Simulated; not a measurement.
System: CoNi2Se4.

Space group C2/m; computed without spin polarisation. The cell comes from a database of computed structures, not from a measurement.

Input

```
crystal:
  lattice:
    - [0.0, 3.634758, 0.0]
    - [-2.999305, 0.0, 5.386187]
    - [5.916146, -1.817379, 0.0]
  atoms:
    - { symbol: Co, position: [0.0, 0.0, 0.0] }
    - { symbol: Ni, position: [0.264074, 0.289643, 0.528148] }
    - { symbol: Ni, position: [0.735926, 0.710357, 0.471852] }
    - { symbol: Se, position: [0.114216, 0.451075, 0.228432] }
    - { symbol: Se, position: [0.885784, 0.548925, 0.771568] }
    - { symbol: Se, position: [0.36726, 0.020557, 0.73452] }
    - { symbol: Se, position: [0.63274, 0.979443, 0.26548] }
basis:
  ecutwfc: 420
  fft_grid_basis: typed
kpoints:
  mp_grid: { grid: [8, 6, 8] }
hamiltonian:
  xc: pbe
  pseudopotentials: { kind: paw }
scf:
  occupations: { method: gaussian, width: 0.05 }
output:
  forces: true
  stress: true
  eigenvalues: true
  bader: true
  write_density: true
  volumetric_format: npy
  elf: true
```

Run with:

```sh
dft run input.yaml --threads 2 --pin off --max-ram 4096MiB --backend cpu --events-out ev --progress --plain --runs-dir out
```

The picture shows the conventional cell (a = 11.83 Å, b = 3.63 Å, c = 6.16 Å, α = 90.00°, β = 119.11°, γ = 90.00°).

These are results of DFT PBE, scalar-relativistic, plane waves, PAW, not measurements.

How does the converged density differ from a superposition of free atoms?

Answer. Ni–Se (2.39 Å): Δρ is +0.09 e/Å³ at the midpoint, where it peaks: a build-up of bond charge. Co–Se (2.43 Å): Δρ is +0.07 e/Å³ at the midpoint. Co–Ni (2.74 Å): Δρ is about zero at the midpoint. Over the whole cell, outside the masked cores, the largest gain, 0.09 e/Å³, lies 1.1 Å from a selenium nucleus and 1.3 Å from a nickel one, and the largest loss lies at the edge of the masked core of Se. The rearranged charge, half the integral of |Δρ|, is about 0.18 e an atom. Bader charges: Co +0.41, Ni +0.38 and Se −0.33 to −0.26 e.

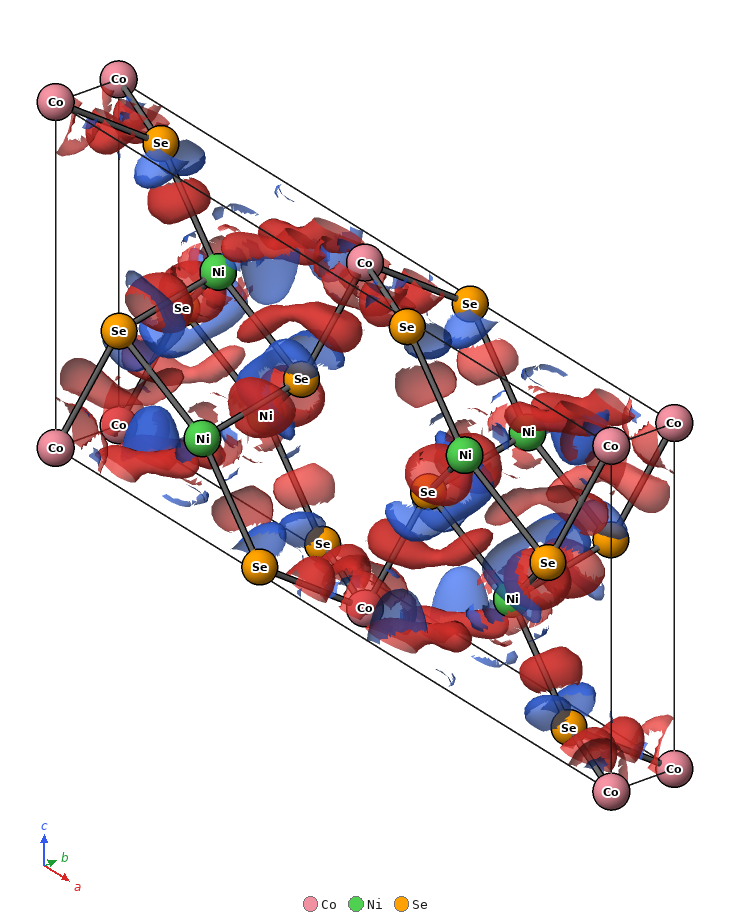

Computed deformation density: red surfaces at +0.03 and blue ones at −0.03 e/Å³, in the conventional cell seen slightly off an axis (the regions close to the nuclei are left out).

Cores are masked to 0.8 Å (Co), 0.8 Å (Ni) and 0.8 Å (Se).

Core electrons are frozen (PAW), so the fields are smoothed inside the atomic spheres.

Run time: the run behind this (7 atoms in its input) took 1.9 min (wall time) on 2 threads of Arm Neoverse N1, with a peak memory of 0.89 GiB. The host was shared, and the program was a development build.
